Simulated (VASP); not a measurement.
# Geometry relaxation, with input and output: TiZnO3 (part 1 of 4)

- system: TiZnO3 (R-3, 10 atoms in the cell)
- method: Kohn-Sham DFT of a periodic cell, LDA, VASP PAW LDA potentials, recommended, no spin polarisation (VASP 6.6.1)

The structure derives from a Materials Project entry.

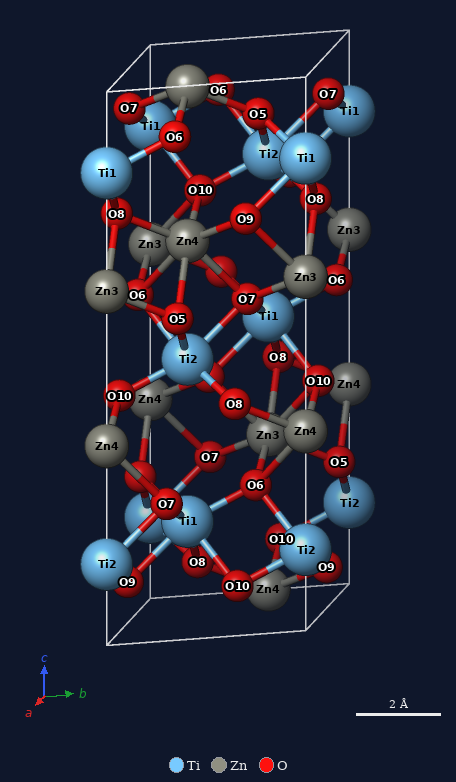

**Figure 1.** The structure as given in the input (ball-and-stick view of the cell 3 times as large as that of the calculation, set on its symmetry axes, seen slightly off an axis; atoms are numbered from 1 in the order of the input).

INCAR
```
  PREC = Accurate
  ENCUT = 600
  EDIFF = 1E-7
  ISMEAR = 0
  SIGMA = 0.03
  LREAL = False
  LASPH = True
  NELM = 80
  ALGO = Normal
  ISIF = 3
  LWAVE = False
  LCHARG = False
  IBRION = 2
  NSW = 90
  EDIFFG = -0.005
  KPAR = 4
```

KPOINTS
```
regular mesh
0
Gamma
  6 6 6
```

POSCAR
```
TiZnO3                                  
1.0
    2.5093988932      1.4488021249      4.5513296872
   -2.5093988918      1.4488021273      4.5513296872
   -0.0000000014     -2.8976042522      4.5513296872
  Ti              Zn              O             
     2     2     6
Direct
     0.1464260937696630    0.1464260937696630    0.1464260937696630
     0.8535739062303370    0.8535739062303370    0.8535739062303370
     0.3604163803374984    0.3604163803374984    0.3604163803374984
     0.6395836196625019    0.6395836196625019    0.6395836196625019
     0.4382899749401248    0.7725975209640398    0.0506122770970748
     0.0506122770970749    0.4382899749401248    0.7725975209640396
     0.7725975209640397    0.0506122770970747    0.4382899749401249
     0.5617100250598753    0.2274024790359602    0.9493877229029252
     0.2274024790359602    0.9493877229029252    0.5617100250598751
     0.9493877229029251    0.5617100250598752    0.2274024790359603
```

Run on 4 threads of Intel Xeon @ 2.50GHz (Skylake/Cascade Lake), 64 GiB of memory available, shared host.

Launched with:
```bash
cat potpaw_LDA.64/Ti_sv/POTCAR potpaw_LDA.64/Zn/POTCAR potpaw_LDA.64/O/POTCAR > POTCAR
mpirun -np 4 vasp_std > vasp.out
```

OSZICAR
```
N       E                     dE             d eps       ncg     rms          rms(c)
DAV:   1     0.122704231853E+04    0.12270E+04   -0.45416E+04  4080   0.248E+03
DAV:   2     0.147067806705E+03   -0.10800E+04   -0.10392E+04  4016   0.664E+02
DAV:   3    -0.789757903886E+02   -0.22604E+03   -0.21915E+03  5210   0.258E+02
DAV:   4    -0.972882364076E+02   -0.18312E+02   -0.18249E+02  5526   0.774E+01
DAV:   5    -0.982111768338E+02   -0.92294E+00   -0.92234E+00  6056   0.133E+01    0.351E+01
DAV:   6    -0.804490832628E+02    0.17762E+02   -0.10654E+02  6132   0.104E+02    0.147E+01
DAV:   7    -0.804989744683E+02   -0.49891E-01   -0.27883E+01  5286   0.378E+01    0.132E+01
DAV:   8    -0.801152218279E+02    0.38375E+00   -0.23266E+00  5084   0.206E+01    0.627E+00
DAV:   9    -0.800558092438E+02    0.59413E-01   -0.83020E-01  5942   0.115E+01    0.187E+00
DAV:  10    -0.800578489689E+02   -0.20397E-02   -0.12825E-01  5706   0.357E+00    0.114E+00
DAV:  11    -0.800542695000E+02    0.35795E-02   -0.10710E-01  5048   0.319E+00    0.563E-01
DAV:  12    -0.800498450513E+02    0.44244E-02   -0.20069E-02  4832   0.137E+00    0.739E-02
DAV:  13    -0.800500059019E+02   -0.16085E-03   -0.12423E-03  5408   0.298E-01    0.102E-01
DAV:  14    -0.800498454122E+02    0.16049E-03   -0.62683E-04  5174   0.258E-01    0.129E-02
DAV:  15    -0.800498513385E+02   -0.59263E-05   -0.93698E-05  6336   0.116E-01    0.136E-02
DAV:  16    -0.800498505736E+02    0.76487E-06   -0.65822E-06  4638   0.171E-02    0.920E-03
DAV:  17    -0.800498493651E+02    0.12085E-05   -0.74619E-06  4928   0.354E-02    0.245E-03
DAV:  18    -0.800498493789E+02   -0.13853E-07   -0.46658E-07  4160   0.507E-03
   1 F= -.80049849E+02 E0= -.80049849E+02  d E =-.800498E+02
       N       E                     dE             d eps       ncg     rms          rms(c)
DAV:   1    -0.800503836917E+02   -0.53433E-03   -0.14132E-02  4826   0.153E+00    0.186E-01
DAV:   2    -0.800499432397E+02    0.44045E-03   -0.23358E-03  5038   0.737E-01    0.916E-02
DAV:   3    -0.800498583875E+02    0.84852E-04   -0.47532E-04  5000   0.154E-01    0.246E-02
DAV:   4    -0.800498564255E+02    0.19620E-05   -0.93616E-05  6308   0.110E-01    0.162E-02
DAV:   5    -0.800498572526E+02   -0.82714E-06   -0.14309E-05  5056   0.197E-02    0.112E-02
DAV:   6    -0.800498580808E+02   -0.82811E-06   -0.51631E-06  5974   0.125E-02    0.656E-03
DAV:   7    -0.800498588626E+02   -0.78187E-06   -0.24779E-06  7160   0.235E-02    0.258E-03
DAV:   8    -0.800498588709E+02   -0.82728E-08   -0.69803E-07  4272   0.590E-03
   2 F= -.80049859E+02 E0= -.80049859E+02  d E =-.949197E-05
       N       E                     dE             d eps       ncg     rms          rms(c)
DAV:   1    -0.800499529099E+02   -0.94047E-04   -0.22257E-03  4806   0.604E-01    0.738E-02
DAV:   2    -0.800498835519E+02    0.69358E-04   -0.36791E-04  5014   0.293E-01    0.364E-02
DAV:   3    -0.800498701730E+02    0.13379E-04   -0.74831E-05  5006   0.611E-02    0.975E-03
DAV:   4    -0.800498698616E+02    0.31131E-06   -0.14760E-05  6302   0.439E-02    0.641E-03
DAV:   5    -0.800498699874E+02   -0.12580E-06   -0.22458E-06  5054   0.782E-03    0.443E-03
DAV:   6    -0.800498701151E+02   -0.12763E-06   -0.80105E-07  5490   0.499E-03    0.258E-03
DAV:   7    -0.800498702209E+02   -0.10580E-06   -0.23260E-07  3128   0.913E-03    0.736E-04
DAV:   8    -0.800498702370E+02   -0.16154E-07   -0.25460E-07  3408   0.285E-03
   3 F= -.80049870E+02 E0= -.80049870E+02  d E =-.208581E-04
       N       E                     dE             d eps       ncg     rms          rms(c)
DAV:   1    -0.800498732651E+02   -0.30442E-05   -0.85162E-05  4796   0.118E-01    0.144E-02
DAV:   2    -0.800498706149E+02    0.26502E-05   -0.13984E-05  4984   0.575E-02    0.699E-03
DAV:   3    -0.800498701242E+02    0.49064E-06   -0.28512E-06  4998   0.120E-02    0.193E-03
DAV:   4    -0.800498701122E+02    0.11978E-07   -0.53284E-07  4596   0.849E-03
   4 F= -.80049870E+02 E0= -.80049870E+02  d E =-.207333E-04
       N       E                     dE             d eps       ncg     rms          rms(c)
DAV:   1    -0.800498709867E+02   -0.86252E-06   -0.19193E-05  4864   0.572E-02    0.700E-03
DAV:   2    -0.800498704050E+02    0.58177E-06   -0.35870E-06  5302   0.271E-02    0.351E-03
DAV:   3    -0.800498702833E+02    0.12170E-06   -0.59760E-07  4126   0.568E-03    0.875E-04
DAV:   4    -0.800498702753E+02    0.80290E-08   -0.87384E-08  2206   0.443E-03
   5 F= -.80049870E+02 E0= -.80049870E+02  d E =-.208963E-04
       N       E                     dE             d eps       ncg     rms          rms(c)
DAV:   1    -0.800498703811E+02   -0.97794E-07   -0.40734E-06  5280   0.253E-02    0.318E-03
DAV:   2    -0.800498702613E+02    0.11981E-06   -0.78199E-07  4926   0.119E-02    0.159E-03
DAV:   3    -0.800498702355E+02    0.25779E-07   -0.11290E-07  2798   0.256E-03
   6 F= -.80049870E+02 E0= -.80049870E+02  d E =-.208566E-04
       N       E                     dE             d eps       ncg     rms          rms(c)
DAV:   1    -0.800498634351E+02    0.68262E-05   -0.15211E-03  4520   0.418E-01    0.159E-02
DAV:   2    -0.800498752293E+02   -0.11794E-04   -0.16800E-04  4274   0.897E-02    0.126E-02
DAV:   3    -0.800498750207E+02    0.20862E-06   -0.74823E-06  5792   0.201E-02    0.606E-03
DAV:   4    -0.800498747967E+02    0.22399E-06   -0.11907E-06  5670   0.110E-02    0.291E-03
DAV:   5    -0.800498747763E+02    0.20360E-07   -0.28785E-07  3314   0.387E-03
   7 F= -.80049875E+02 E0= -.80049875E+02  d E =-.454083E-05
```

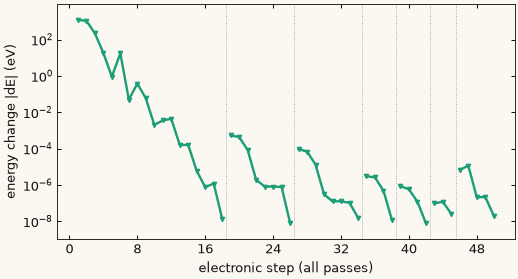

**Figure 2.** Convergence of the self-consistent field: energy change |dE| against the electronic step. Each stretch between dotted lines is the SCF of one geometry step of a relaxation. The 7 ionic steps take 3 to 18 electronic steps each. The density is held fixed in the first few steps, and dE rises again when its update begins.

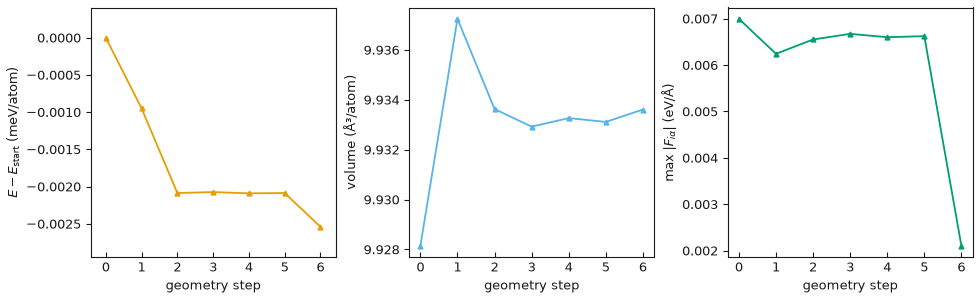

**Figure 3.** Progress of the relaxation, step by step (steps are counted from 0). No atom moves by more than 0.005 Å. The cell stays as it was. The space group stays R-3 (No. 148). The energy falls by next to nothing (0.0 meV per atom) in 6 geometry steps. The largest force component goes from 0.007 to 0.0021 eV/Å.

Parts of OUTCAR
```
PREC = Accurate
   ENCUT = 600
   EDIFF = 1E-7
   ISMEAR = 0
   LREAL = False
   LASPH = True
   NELM = 80
   ISIF = 3
   IBRION = 2
   NSW = 90
   EDIFFG = -0.005

 ion  position               nearest neighbor table
   1  0.146  0.146  0.146-   5 1.86   6 1.86   7 1.86  10 2.05   9 2.05   8 2.05   3 2.92
   2  0.854  0.854  0.854-   8 1.86  10 1.86   9 1.86   6 2.05   7 2.05   5 2.05   4 2.92
   3  0.360  0.360  0.360-   7 1.99   5 1.99   6 1.99  10 2.19   9 2.19   8 2.19   1 2.92   4 2.99
                             4 2.99   4 2.99
   4  0.640  0.640  0.640-   9 1.99   8 1.99  10 1.99   6 2.19   7 2.19   5 2.19   2 2.92   3 2.99
                             3 2.99   3 2.99
   5  0.438  0.773  0.051-   1 1.86   3 1.99   2 2.05   4 2.19
   6  0.051  0.438  0.773-   1 1.86   3 1.99   2 2.05   4 2.19
   7  0.773  0.051  0.438-   1 1.86   3 1.99   2 2.05   4 2.19
   8  0.562  0.227  0.949-   2 1.86   4 1.99   1 2.05   3 2.19
   9  0.227  0.949  0.562-   2 1.86   4 1.99   1 2.05   3 2.19
  10  0.949  0.562  0.227-   2 1.86   4 1.99   1 2.05   3 2.19

  LATTYP: Found a trigonal (rhomboedric) cell.
 ALAT       =     5.3954343962
 COS(alpha) =     0.5673700642

  Lattice vectors:

 A1 = (   2.5093988932,   1.4488021249,   4.5513296872)
 A2 = (  -2.5093988918,   1.4488021273,   4.5513296872)
 A3 = (  -0.0000000014,  -2.8976042522,   4.5513296872)

Analysis of symmetry for initial positions (statically):
=====================================================================
 Subroutine PRICEL returns:
 Original cell was already a primitive cell.

 Routine SETGRP: Setting up the symmetry group for a
 trigonal (rhombohedral) supercell.

 Subroutine GETGRP returns: Found  6 space group operations
 (whereof  6 operations were pure point group operations)
 out of a pool of 12 trial point group operations.

The static configuration has the point symmetry S_6 .

Analysis of symmetry for dynamics (positions and initial velocities):
=====================================================================
 Subroutine PRICEL returns:
 Original cell was already a primitive cell.

 Routine SETGRP: Setting up the symmetry group for a
 trigonal (rhombohedral) supercell.

 Subroutine GETGRP returns: Found  6 space group operations
 (whereof  6 operations were pure point group operations)
 out of a pool of 12 trial point group operations.

The dynamic configuration has the point symmetry S_6 .

 Subroutine INISYM returns: Found  6 space group operations
 (whereof  6 operations are pure point group operations),
 and found     1 'primitive' translations

----------------------------------------------------------------------------------------

                                     Primitive cell

  volume of cell :      99.2815

  direct lattice vectors                    reciprocal lattice vectors
     2.509398893  1.448802125  4.551329687     0.199250905  0.115037563  0.073238670
    -2.509398892  1.448802127  4.551329687    -0.199250905  0.115037564  0.073238670
    -0.000000001 -2.897604252  4.551329687    -0.000000000 -0.230075127  0.073238670

  length of vectors
     5.395434396  5.395434396  5.395434396     0.241450755  0.241450755  0.241450755

  position of ions in fractional coordinates (direct lattice)
     0.146426094  0.146426094  0.146426094
     0.853573906  0.853573906  0.853573906
     0.360416380  0.360416380  0.360416380
     0.639583620  0.639583620  0.639583620
     0.438289975  0.772597521  0.050612277
     0.050612277  0.438289975  0.772597521
     0.772597521  0.050612277  0.438289975
     0.561710025  0.227402479  0.949387723
     0.227402479  0.949387723  0.561710025
     0.949387723  0.561710025  0.227402479

  ion indices of the primitive-cell ions
   primitive index   ion index
                 1           1
                 2           2
                 3           3
                 4           4
                 5           5
                 6           6
                 7           7
                 8           8
                 9           9
                10          10

----------------------------------------------------------------------------------------

 KPOINTS: regular mesh

Automatic generation of k-mesh.
 Grid dimensions read from file:
 generate k-points for:    6    6    6

 Generating k-lattice:

  Cartesian coordinates                     Fractional coordinates (reciprocal lattice)
     0.033208484  0.019172927  0.012206445     0.166666667  0.000000000  0.000000000
    -0.033208484  0.019172927  0.012206445     0.000000000  0.166666667 -0.000000000
    -0.000000000 -0.038345855  0.012206445     0.000000000  0.000000000  0.166666667

  Length of vectors
     0.040241792  0.040241792  0.040241792

  Shift w.r.t. Gamma in fractional coordinates (k-lattice)
     0.000000000  0.000000000  0.000000000

 Subroutine IBZKPT returns following result:
 ===========================================

 Found     40 irreducible k-points:

 Following reciprocal coordinates:
            Coordinates               Weight
  0.000000  0.000000  0.000000      1.000000
  0.166667  0.000000  0.000000      6.000000
  0.333333  0.000000  0.000000      6.000000
  0.500000 -0.000000  0.000000      3.000000
  0.166667  0.166667 -0.000000      6.000000
  0.333333  0.166667  0.000000      6.000000
 -0.333333 -0.000000 -0.166667      6.000000
  0.500000  0.166667 -0.000000      6.000000
  0.500000 -0.000000 -0.166667      6.000000
 -0.333333  0.166667 -0.000000      6.000000
  0.333333  0.000000 -0.166667      6.000000
 -0.166667  0.166667 -0.000000      6.000000
  0.333333  0.333333 -0.000000      6.000000
  0.500000  0.333333  0.000000      6.000000
  0.500000  0.000000 -0.333333      6.000000
 -0.333333  0.333333  0.000000      6.000000
  0.500000  0.500000  0.000000      3.000000
  0.166667  0.166667  0.166667      2.000000
  0.333333  0.166667  0.166667      6.000000
  0.500000  0.166667  0.166667      6.000000
 -0.333333  0.166667  0.166667      6.000000
 -0.166667  0.166667  0.166667      6.000000
  0.333333  0.333333  0.166667      6.000000
  0.500000  0.333333  0.166667      6.000000
 [... further k-points ...]
   k-points           NKPTS =     40   k-points in BZ     NKDIM =     40   number of bands    NBANDS=     50
   number of dos      NEDOS =    301   number of ions     NIONS =     10
   total plane-waves  NPLWV = 110592
   dimension x,y,z NGX =    48 NGY =   48 NGZ =   48
   dimension x,y,z NGXF=    96 NGYF=   96 NGZF=   96
   ions per type =               2   2   6
   NGX,Y,Z   is equivalent  to a cutoff of  14.79, 14.79, 14.79 a.u.
   NGXF,Y,Z  is equivalent  to a cutoff of  29.58, 29.58, 29.58 a.u.
 SYSTEM =  unknown system
   PREC   = accura    normal or accurate (medium, high low for compatibility)
   ISTART =      0    job   : 0-new  1-cont  2-samecut
   ICHARG =      2    charge: 1-file 2-atom 10-const
   ISPIN  =      1    spin polarized calculation?
   LNONCOLLINEAR =      F non collinear calculations
   LSORBIT =      F    spin-orbit coupling
   LASPH  =      T    aspherical Exc in radial PAW
   ENCUT  =  600.0 eV  44.10 Ry    6.64 a.u.  10.78 10.78 10.78*2*pi/ulx,y,z
   NELM   =     80;   NELMIN=  2; NELMDL= -5     # of ELM steps
   EDIFF  = 0.1E-06   stopping-criterion for ELM
   LREAL  =      F    real-space projection
   EDIFFG = -.5E-02   stopping-criterion for IOM
   NSW    =     90    number of steps for IOM
   IBRION =      2    ionic relax: 0-MD 1-quasi-New 2-CG
   NFREE  =      1    steps in history (QN), initial steepest desc. (CG)
   ISIF   =      3    stress and relaxation
   ISYM   =      2    0-nonsym 1-usesym 2-fastsym
   POTIM  = 0.5000    time-step for ionic-motion
   TEBEG  =    0.0;   TEEND  =   0.0 temperature during run
   PSTRESS=    0.0 pullay stress
   NELECT =      84.0000    total number of electrons
   NUPDOWN=      -1.0000    fix difference up-down
   EMIN   =  10.00;   EMAX   =-10.00  energy-range for DOS
   EFERMI =   0.00;   METHOD = LEGACY
   ISMEAR =     0;   SIGMA  =   0.03  broadening in eV -4-tet -1-fermi 0-gaus
   EFERMI_NEDOS =   21; number of points for ismear=-14 and -15
   IALGO  =     38    algorithm
   IMIX   =      4    mixing-type and parameters
     AMIX     =   0.40;   BMIX     =  1.00
     AMIX_MAG =   1.60;   BMIX_MAG =  1.00
  volume/ion in A,a.u.               =       9.93        67.00
  Fermi-wavevector in a.u.,A,eV,Ry     =   1.548383  2.926020 32.619844  2.397491
  Thomas-Fermi vector in A             =   2.653341
   LORBIT       =      0    0 simple, 1 ext, 2 COOP (PROOUT), +10 PAW based schemes
   GGA     = CA    functional components
   LHFCALC =     F    Hartree Fock is set to
   AEXX    =    0.0000 exact exchange contribution
   IVDW    =     0    specifies the selected vdW correction
   LEPSILON=     F    determine dielectric tensor
   LRPA    =     F    only Hartree local field effects (RPA)
 conjugate gradient relaxation of ions
 non-spin polarized calculation
 Gauss-broadening in eV      SIGMA  =   0.03
  energy-cutoff  :      600.00
  volume of cell :       99.28
 maximum number of plane-waves:      3332
 NGX is ok and might be reduce to    48
   NGX = 21   NGY = 21   NGZ = 21

--------------------------------------- Ionic step        1  -------------------------------------------

 number of electron      83.9999997 magnetization

 Free energy of the ion-electron system (eV)
  ---------------------------------------------------
  ext. energy  EPLUGINS =         0.00000000
  ---------------------------------------------------
  free energy    TOTEN  =       -80.04984938 eV

  energy without entropy =      -80.04984938  energy(sigma->0) =      -80.04984938

------------------------ aborting loop because EDIFF is reached ----------------------------------------
```

The LDA cell relaxation behind this (10 atoms in its input) took 5.2 min of wall time on 4 MPI ranks of Intel Xeon Platinum 8259CL (Skylake/Cascade Lake). The machine was shared with other jobs, which can slow a run.
